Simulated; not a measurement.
## WS2: a failed or faulty run and its cure

System: WS2 (P-6m2, 3 atoms in the cell).
Method of run 1: DFT, PBE, plane waves, PAW.

The structure derives from a Materials Project entry. Text and figures count atoms from 1; the logs count them from 0 in places.

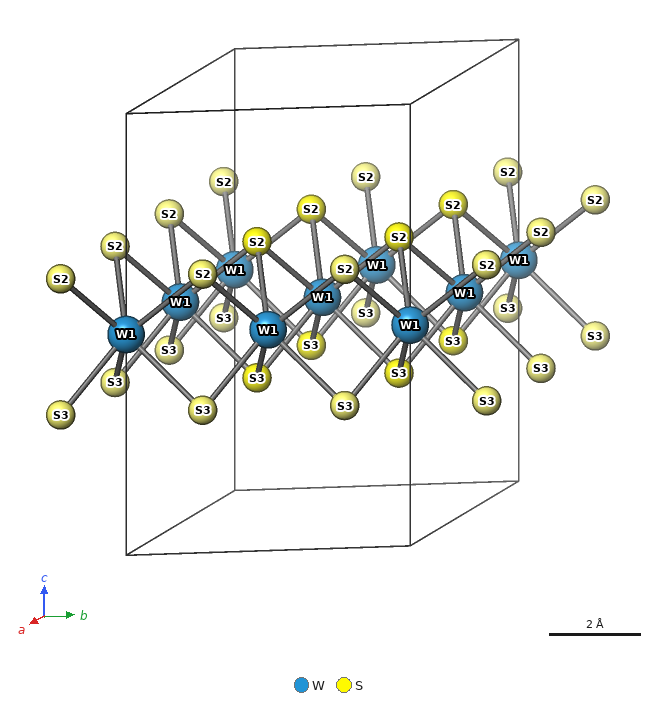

Figure 1. The starting structure (ball-and-stick view of the 2 × 2 repeat of the cell, with the vacuum cut short, seen slightly off an axis; neighbours outside the cell are drawn fainter; atoms are numbered from 1 in the order of the input). An atom can appear more than once, as a periodic image.

### Input file, run 1
```yaml
crystal:
  lattice:
    - [3.1835163552, 0.0, 0.0]
    - [-1.5917581776, 2.7570060369, 0.0]
    - [0.0, 0.0, 16.95057789]
  atoms:
    - { symbol: W, position: [0.0, 0.0, 0.0] }
    - { symbol: S, position: [0.3333333333, 0.6666666667, 0.09200051] }
    - { symbol: S, position: [0.3333333333, 0.6666666667, 0.90799949] }
hamiltonian:
  xc: pbe
  pseudopotentials: { kind: paw }
kpoints:
  mp_grid: { grid: [10, 10, 2] }
scf:
  occupations: { method: fermi_dirac, width: 0.05 }
  mixing: { algorithm: anderson, beta: 1.5, ndim: 1, preconditioner: none }
  max_iter: 75
output:
  forces: true
  stress: true
  eigenvalues: true
relax:
  f_tol: 0.01
  max_steps: 40
  cell: { stress_tol: 0.05 }
```

Command:
```bash
dft run input.yaml --threads 2 --pin off --max-ram 5632MiB --backend cpu --events-out ev --progress --plain --runs-dir out
```

Hardware: 2 threads of Arm Neoverse V2, 24 GiB of memory available, shared host.

### Output (run 1)
```
Error: invalid value for `scf.mixing.beta`: must be finite and in (0, 1]; got 1.5
```

Q: What went wrong, and how is the input to be mended?

A: This input holds a deliberate fault: mixing far too strong (`scf.mixing`). Undamped mixing lets the charge slosh. The program refused the input: “invalid value for `scf.mixing.beta`: must be finite and in (0, 1]; got 1.5”

A run of the same system that converges differs from this input as follows (lines with − go, lines with + come):
```diff
-  mixing: { algorithm: anderson, beta: 1.5, ndim: 1, preconditioner: none }
-  max_iter: 75
```

### Output, shortened to warnings, some set-up lines, iterations and results (run 2)
```
Basis set: ecut = 420 eV, 2937 PW (Γ), exchange–correlation on 48×48×240 points (8 copies of the dense FFT grid, shifted against one another)
Symmetry: 12 space group operations
k-points: 28 of 200 (time reversal used)
Initial density: superposition of atomic densities (neutral atoms: chi_scale 0, normalization atom), corrected by the library's trained network
[...]
SCF iter   1: F=—  HF=-12191.428424 eV  |F-HF|=—  |Δ(HF+E_count)|=         —  Δρ=3.44e-3  dr2=2.26e-2  ethr=1.77e-3  ⟨swp⟩=9.2  Hψ=3429  notcnv=0
SCF iter   2: F=—  HF=-12191.440715 eV  |F-HF|=—  |Δ(HF+E_count)|=   1.23e-2  Δρ=3.66e-3  dr2=6.56e-2  ethr=8.68e-5  ⟨swp⟩=3.6  Hψ=1286  notcnv=0
SCF iter   3: F=—  HF=-12191.431515 eV  |F-HF|=—  |Δ(HF+E_count)|=   9.20e-3  Δρ=1.29e-3  dr2=1.71e-3  ethr=8.68e-5  ⟨swp⟩=2.6  Hψ=798  notcnv=0
SCF iter   4: F=—  HF=-12191.433466 eV  |F-HF|=—  |Δ(HF+E_count)|=   1.95e-3  Δρ=2.12e-4  dr2=1.75e-5  ethr=6.58e-6  ⟨swp⟩=2.1  Hψ=689  notcnv=0
SCF iter   5: F=—  HF=-12191.433550 eV  |F-HF|=—  |Δ(HF+E_count)|=   8.35e-5  Δρ=2.79e-5  dr2=1.36e-6  ethr=6.72e-8  ⟨swp⟩=3.1  Hψ=1127  notcnv=0
[... 20 lines ...]
SCF iter   3: F=—  HF=-12191.437040 eV  |F-HF|=—  |Δ(HF+E_count)|=   2.44e-5  Δρ=7.58e-6  dr2=2.10e-7  ethr=2.41e-10  ⟨swp⟩=3.6  Hψ=970  notcnv=0  recentre
SCF iter   4: F=—  HF=-12191.437048 eV  |F-HF|=—  |Δ(HF+E_count)|=   8.09e-6  Δρ=1.17e-6  dr2=8.46e-10  ethr=2.41e-10  ⟨swp⟩=2.3  Hψ=692  notcnv=0
SCF iter   5: F=-12191.437049 eV  HF=-12191.437049 eV  |F-HF|=3.22e-8  |Δ(HF+E_count)|=   1.08e-6  Δρ=1.69e-7  dr2=2.21e-11  ethr=1.00e-12  ⟨swp⟩=8.3  Hψ=3611  notcnv=0
SCF 4 converged in 5 iterations: F = -12191.437049 eV  dr2 = 2.21e-11
relax step   4: F+E_penalty+E_count = -12191.43704906 eV  Δ(F+E_penalty+E_count) = -2.867e-5 eV  max|allowed force component| = 2.831e-3 eV/Å  Δτ_max = 0.0000 Å  P = -0.030 …
basis re-selected at this cell: Δ(F+E_penalty+E_count) = -2.867e-5 eV, ΔP = -0.000 GPa vs the last step (what re-selecting the basis moved, of the pressure what is left beyond the Pulay correction that the steps carried, after the strain that the cell walked since its last selection, with what the …
SCF converged after 5 iterations
Free energy (F): -12191.437049 eV
Harris-Foulkes:  -12191.437049 eV  (|F-HF|=3.22e-8)
Internal energy: -12191.437049 eV  (E = F + TS)
E sigma→0 (E₀):  -12191.437049 eV
Fermi energy:    1.233474 eV
--- Per-component energies (eV) ---
  E_band       = -466.428033
  E_kinetic    = 664.946175
  E_local      = -12331.604482  (includes V_loc(G=0)·N_el)
  E_nonlocal   = 57.241871
  E_hartree    = 5846.143244
  E_xc         = -461.609595
  E_vxc        = -414.279920  (∫ρ·V_xc dr)
  E_paw        = -9763.054315  (= ΣΔE_a)
  E_vpaw       = -135.018101  (= ΣTr[D̂ρ^β])
  E_aug_tail   = -0.000060  (compensation charges beyond the density's cutoff)
  E_ewald      = 3796.500113
  E_smearing   = -0.000000  (= −TS)
  E_closure    = 0.000000  (closes the sum)
  Σ components = -12191.437049   (vs F -12191.437049, Δ=0.00e0)
--- Forces (eV/Å), atoms counted from 1 ---
  atom   1  W      0.00000000    -0.00000000     0.00000000
  atom   2  S     -0.00000000     0.00000000    -0.00283141
  atom   3  S     -0.00000000     0.00000000     0.00283141
  max |Σ_I F_I| component: 2.78e-17 eV/Å
--- Stress (GPa, compression-positive) ---
       -0.040131       0.000000       0.000000
       -0.000000      -0.040131       0.000000
        0.000000       0.000000      -0.009557
  P = ⅓ Tr σ = -0.0299 GPa (-0.299 kbar)
--- Relaxed structure (3 steps of the walk, 3 accepted, 1 SCFs on fresh bases) ---
  F+E_penalty+E_count = -12191.43704906 eV   max|allowed force component| = 2.831e-3 eV/Å   (the final SCF, on the basis selected at the relaxed cell)
  cell:  # Å, volume = 149.2471 Å³
    - [3.1885473921407237, 0.0, 0.0]
    - [-1.5942736960703618, 2.761363042764489, 0.0]
    - [0.0, 0.0, 16.95076840041126]
  atoms:
    - { symbol: W, position: [-6.162975822039155e-33, -2.878355989888598e-17, 0.0] }
    - { symbol: S, position: [0.3333333333333333, 0.6666666666666666, 0.09267382108417617] }
    - { symbol: S, position: [0.3333333333333333, 0.6666666666666666, 0.9073261789158238] }
```

### The two runs side by side

| quantity | run 1 | run 2 |
| --- | --- | --- |
| outcome | refused | converged |
| free energy per atom (eV) | – | −4063.8123 |
| gap on the mesh (eV) | – | 2.03 |
| pressure (GPa) | – | −0.03 |
| volume per atom (Å³) | – | 49.75 |
| largest force (eV/Å) | – | 0.003 |
| SCF iterations | – | 22 |
| irreducible k-points | – | 28 |

Notes on run 2: Spin–orbit coupling is left out, which matters for W.
